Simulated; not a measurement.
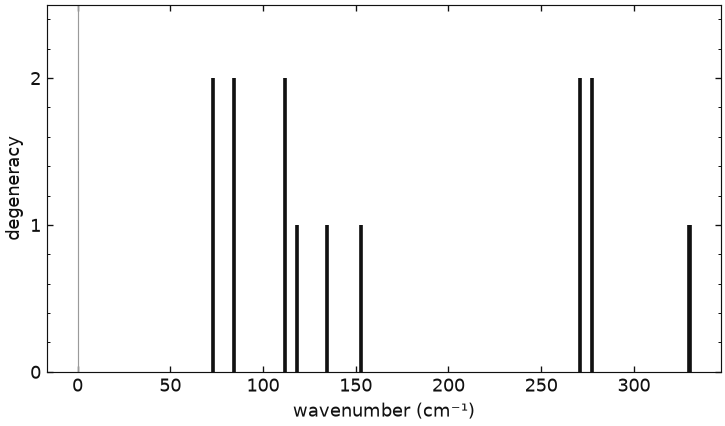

Plotted: zone-centre optical phonon frequencies (the three acoustic modes are left out).

How it was computed, with an electronic-structure code: harmonic phonon frequencies at the zone centre with atoms at rest in the given cell, without the long-range term of polar modes, the three translations left out, imaginary frequencies are negative; plane waves with PAW datasets, Γ-centred k mesh. Level: LDA, no spin polarisation.

For which of these solids was it computed?
A. Hf₂S, P6_3/mmc (No. 194), 18.4 Å³/atom
B. AlGa₃N₄, P-43m (No. 215), 10.8 Å³/atom
C. Ta₃Sb, Pm-3n (No. 223), 17.6 Å³/atom

Answer. A, Hf₂S: modes from 73.3 to 330.4 cm⁻¹. The others give: Ta₃Sb, modes from 89.6 to 218.3 cm⁻¹; AlGa₃N₄, modes from 194.1 to 708.6 cm⁻¹.

For AlGa₃N₄, limits of the calculation: response not fully shown to be converged on the k mesh.

For Hf₂S, limits of the calculation: metal sensitive to the k mesh.

For Ta₃Sb, limits of the calculation: metal sensitive to the k mesh.

Time and hardware: 3 timed runs behind this (LDA phonon) needed 95 s to 6.4 min of wall time each, on 2 threads of various AMD EPYC and Intel Xeon processors. The hosts were shared, so the times are rough. The program was a development build.
